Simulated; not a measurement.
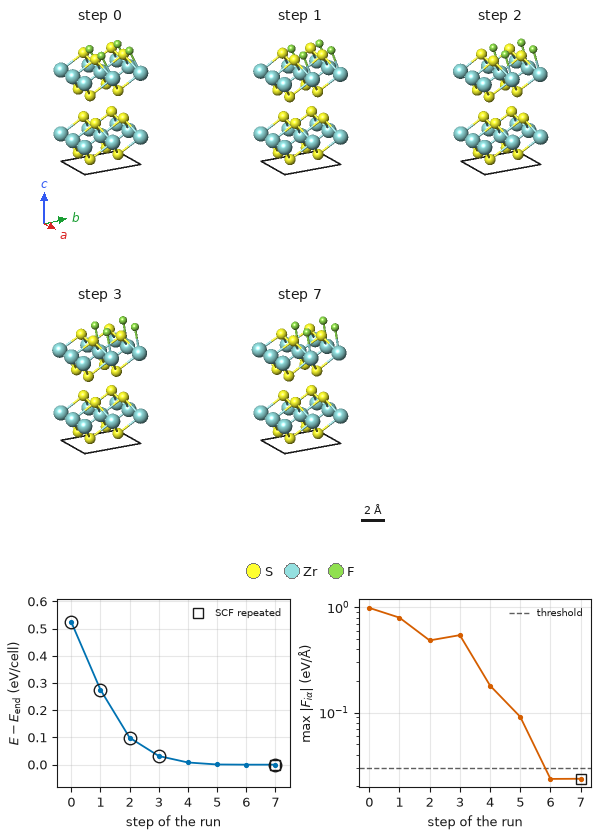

Frames of a constrained relaxation of a slab of composition Zr$_{2}$S$_{4}$F (cut from the P-3m1 phase), marked on the history of the run. Style: ball-and-stick. Shown: the 2 × 2 repeat of the cell, outlined in the plane, without the vacuum, slightly off an axis.

Case: F put at a bridge S-S site. The slab is the (0 0 1) face of ZrS2 with F on it. 3 atoms are held fixed.

Computed with DFT PBE+D3(BJ), scalar-relativistic, plane waves, PAW. Settings: plane-wave cutoff 420 eV; k-point mesh 9 × 9 × 1; occupations gaussian; smearing width 0.05 eV; collinear spin; dipole correction; atoms relaxed in a fixed cell; force threshold 0.03 eV/Å; at most 70 steps.

Describe the path.

Answer. The largest move is that of the F atom, 0.56 Å at 70° to the normal (+c side). By element the largest moves are F 0.56 Å, S 0.27 Å, Zr 0.17 Å. The lattice vectors keep their values. Some distances before and after: S–Zr 2.561 → 2.467 Å, S–Zr 2.561 → 2.489 Å, S–Zr 2.558 → 2.602 Å, F–Zr 2.336 → 2.371 Å. Bond angles that change, for instance: Zr–S–Zr 90.4° → 94.4°. The energy falls by 0.524 eV per cell of the calculation in 6 accepted moves (7 points after the start). The largest force component goes from 0.99 to 0.024 eV/Å. 1 step only repeated the SCF at the same geometry. The program noted that the starting moments weren't kept. From step 0 to 1: the F atom moves most (0.18 Å), energy −0.249 eV per cell of the calculation. From step 1 to 2: the F atom moves most (0.19 Å), energy −0.176 eV per cell of the calculation. From step 2 to 3: the F atom moves most (0.20 Å), energy −67.3 meV per cell of the calculation. From step 3 to 7: a Zr atom moves most (0.06 Å), energy −31.8 meV per cell of the calculation.

Limits of the set-up: the periodic images lie only 3.6 Å apart, so the values are limited by the cell's size.

Run time: the PBE+D3(BJ) relaxation behind this (7 atoms in its input) took 5.8 min of wall time on one thread of Intel Xeon 6975P-C (Granite Rapids), with a peak memory of 0.83 GiB. The command was `dft run input.yaml --threads 1 --pin off --max-ram 2560MiB --backend cpu --events-out ev --progress --plain --runs-dir out`. The host was shared, so the time is rough. The program was a development build.
